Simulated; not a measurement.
# Calculations on MnRh

## 1. Relaxation

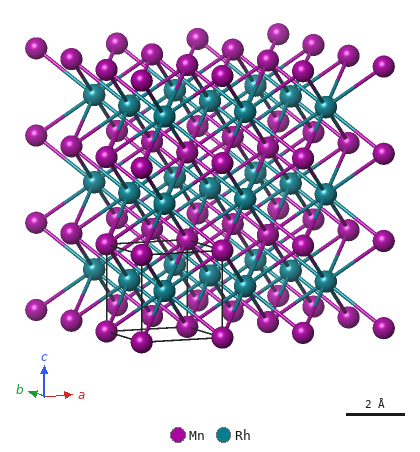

Solid MnRh (set up in Pm-3m) (coarse preliminary run), before the relaxation. Style: ball-and-stick. Shown: the cell of the calculation, repeated 3 × 3 × 3 with one cell outlined, slightly off an axis.

These are results of DFT PBEsol, scalar-relativistic, plane waves, PAW, not measurements.

Input file:
```yaml
crystal:
  lattice:
    - [3.044, 0.0, 0.0]
    - [0.0, 3.044, 0.0]
    - [0.0, 0.0, 3.044]
  atoms:
    - { symbol: Mn, position: [0.0, 0.0, 0.0], spin: 3.79 }
    - { symbol: Rh, position: [0.5, 0.5, 0.5], spin: 0.66 }
basis:
  ecutwfc: 420
kpoints:
  mp_grid: { grid: [6, 6, 6] }
hamiltonian:
  xc: pbesol
scf:
  occupations: { method: gaussian, width: 0.1 }
output:
  forces: true
  stress: true
  eigenvalues: true
  populations: true
magnetization:
  spin_polarized: true
relax:
  adjacent_minimum: "off"
  f_tol: 0.05
  max_steps: 80
  cell: { stress_tol: 0.5 }
```

Run as
```bash
dft run input.yaml --threads 1 --pin off --max-ram 2560MiB --backend cpu --events-out ev --progress --plain --runs-dir out
```

Question: Where does the relaxation end?

Answer: After 3 accepted moves (4 points after the start) the energy has fallen by 26.3 meV per atom. All forces vanish by symmetry, so only the cell relaxes. The pressure goes from −10.23 to 0.01 GPa. At 1 point the geometry stayed and the basis and grid were re-selected for the new cell (energy shift of 0.4 meV per atom at most each time). No atom moves by more than 0.005 Å relative to the cell. Cell: a = b = c 3.044 → 2.987 Å (−1.9 %). Volume −5.5 %. Among the contacts that change: Mn1–Rh2 2.636 → 2.587 Å. The space group stays Pm-3m (No. 221). The run took 9 s on 1 thread of Arm Neoverse V2, on a shared host, peak memory 0.31 GiB.

History of the run:

| step | E − E(0), meV/atom | pressure, GPa | volume, Å³/atom | note |
| --- | --- | --- | --- | --- |
| 0 | 0.00 | -10.23 | 14.103 |  |
| 1 | -23.13 | 4.50 | 13.059 |  |
| 2 | -26.62 | -0.54 | 13.361 |  |
| 3 | -26.69 | 0.00 | 13.327 |  |
| 4 | -26.31 | 0.01 | 13.327 | same geometry, new basis |

After the run, drawn alike:

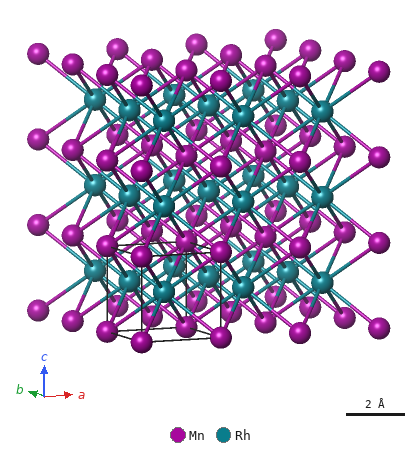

## 2. Relaxation

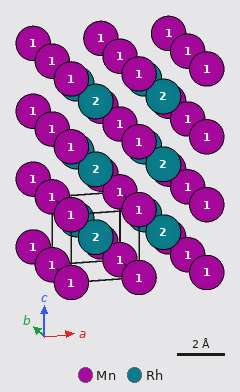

Crystalline MnRh (set up in Pm-3m), before the relaxation. A spheres-only model of the cell of the calculation, repeated 2 × 2 × 3 with one cell outlined, seen slightly off an axis.

Computed with an electronic-structure code, DFT r2SCAN, scalar-relativistic, plane waves, PAW.

Input
```yaml
crystal:
  lattice:
    - [3.044, 0.0, 0.0]
    - [0.0, 3.044, 0.0]
    - [0.0, 0.0, 3.044]
  atoms:
    - { symbol: Mn, position: [0.0, 0.0, 0.0], spin: 4.11 }
    - { symbol: Rh, position: [0.5, 0.5, 0.5], spin: 0.55 }
basis:
  ecutwfc: 500
kpoints:
  mp_grid: { grid: [14, 14, 14] }
hamiltonian:
  xc: r2scan
scf:
  occupations: { method: gaussian, width: 0.1 }
output:
  forces: true
  stress: true
  eigenvalues: true
  populations: true
magnetization:
  spin_polarized: true
relax:
  adjacent_minimum: "off"
  f_tol: 0.005
  max_steps: 80
  cell: { stress_tol: 0.05 }
```

Launched with:
```bash
dft run input.yaml --threads 1 --pin off --max-ram 2560MiB --backend cpu --events-out ev --progress --plain --runs-dir out
```

Where does the relaxation end?

Answer. The atoms keep their places relative to the cell (all moves are under 0.005 Å). The drawn cell changes as follows: a = b = c 3.044 → 3.024 Å (−0.7 %); the volume changes by −2.0 %. Near-neighbour distances that change, for instance: Mn1–Rh2 2.636 → 2.619 Å. The space group stays Pm-3m (No. 221). After 3 accepted moves (4 points after the start) the energy has fallen by 3.1 meV per atom. All forces vanish by symmetry, so only the cell relaxes. The pressure goes from −3.43 to −0.01 GPa. The SCF was repeated once at an unchanged geometry on a basis and grid sized afresh for the cell, which shifted the energy by 0.1 meV per atom at most.

## 3. A change

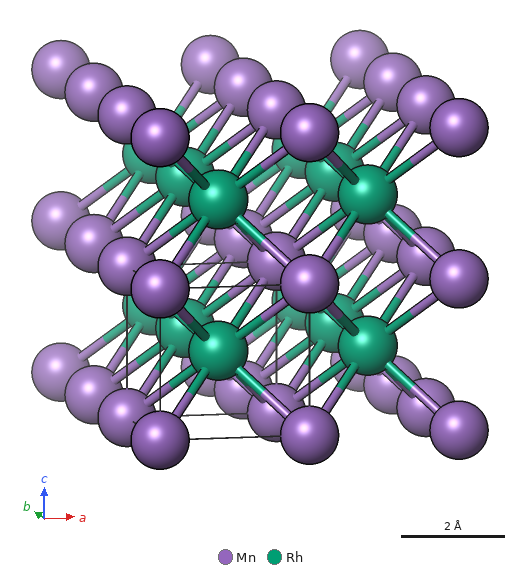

This is a crystal of MnRh (set up in Pm-3m). The picture is a ball-and-stick view of the cell of the calculation, repeated 2 × 3 × 2 with one cell outlined, seen slightly off an axis.

Level of theory: DFT PBEsol, scalar-relativistic, plane waves, PAW. Set-up: plane-wave cutoff 420 eV; k-point mesh 18 × 18 × 18; occupations gaussian; smearing width 0.1 eV; collinear spin.

Change: Equal strain along all axes, −6.0 %, is applied. Symmetry leaves the atoms no freedom, so this is a single point.

Q: What is the effect?

A: Some distances before and after: Mn–Rh 2.587 → 2.432 Å. The space group stays Pm-3m (No. 221). It costs 351 meV per atom. The pressure goes from 0.0 to 59.1 GPa. All forces vanish by symmetry. The absolute magnetisation per cell goes from 4.09 to 3.76 μB (net moment 4.04 and 3.74 μB).

The changed structure in the same view:

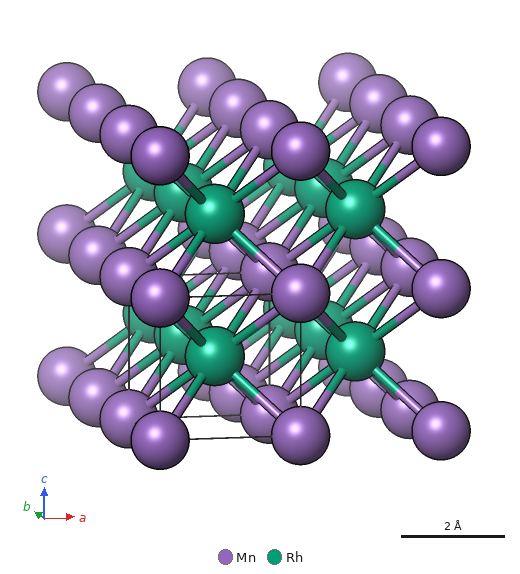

## 4. Series

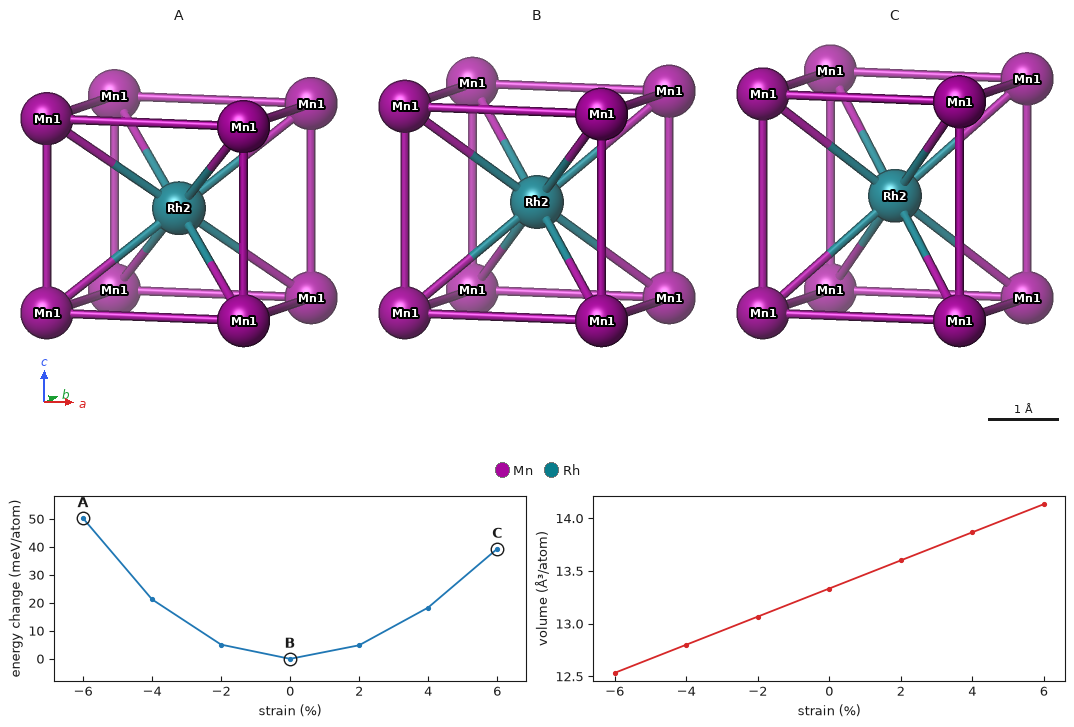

Members of a series of calculations on solid MnRh (set up in Pm-3m), marked on the first curve. A ball-and-stick model of the cell of the calculation, seen slightly off an axis.

All numbers below come from DFT PBEsol, scalar-relativistic, plane waves, PAW. Set-up: plane-wave cutoff 420 eV; k-point mesh 18 × 18 × 18; occupations gaussian; smearing width 0.1 eV; collinear spin.

Q: Which kind of strain is it, and how does the structure respond?

A: Strain along c alone, the other axes held, atoms relaxed. A (strain −6.0 %): energy change 50.2 meV/atom, volume 12.53 Å³ per atom. B (strain 0.0 %): energy change 0.0 meV/atom, volume 13.33 Å³ per atom. C (strain 6.0 %): energy change 39.3 meV/atom, volume 14.13 Å³ per atom. The rest compares A with C. The drawn cell changes as follows: a = b unchanged at 2.988 Å, c 2.808 → 3.167 Å (+12.8 %); the volume changes by +12.8 %. Near-neighbour distances before and after: Mn–Mn 2.808 → 3.167 Å, Rh–Rh 2.808 → 3.167 Å, Mn–Rh 2.537 → 2.640 Å.

## 5. Series

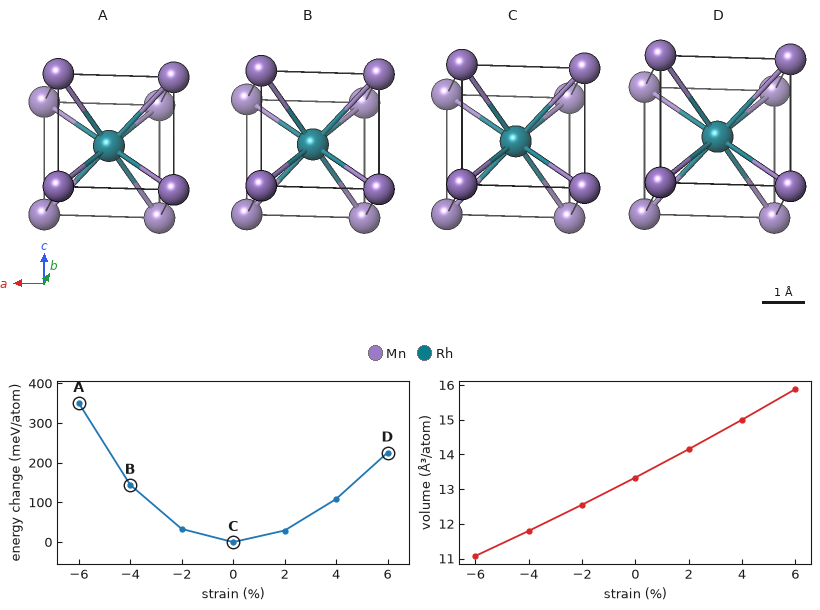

Members of a series of calculations on solid MnRh (set up in Pm-3m), marked on the first curve. The picture is a ball-and-stick view of the cell of the calculation, seen from a free direction.

Level of theory: DFT PBEsol, scalar-relativistic, plane waves, PAW. (plane-wave cutoff 420 eV; k-point mesh 18 × 18 × 18; occupations gaussian; smearing width 0.1 eV; collinear spin)

Which kind of strain is it, and how does the structure respond?

Answer. Equal strain along all axes, cell held, atoms relaxed. A (strain −6.0 %): energy change 351 meV/atom, volume 11.07 Å³ per atom. B (strain −4.0 %): energy change 144 meV/atom, volume 11.80 Å³ per atom. C (strain 0.0 %): energy change 0.0 meV/atom, volume 13.33 Å³ per atom. D (strain 6.0 %): energy change 226 meV/atom, volume 15.88 Å³ per atom. The rest compares A with D. Cell: a = b = c 2.808 → 3.167 Å (+12.8 %). Volume +43.4 %. Among the bonded contacts that change: Mn–Rh 2.432 → 2.743 Å.
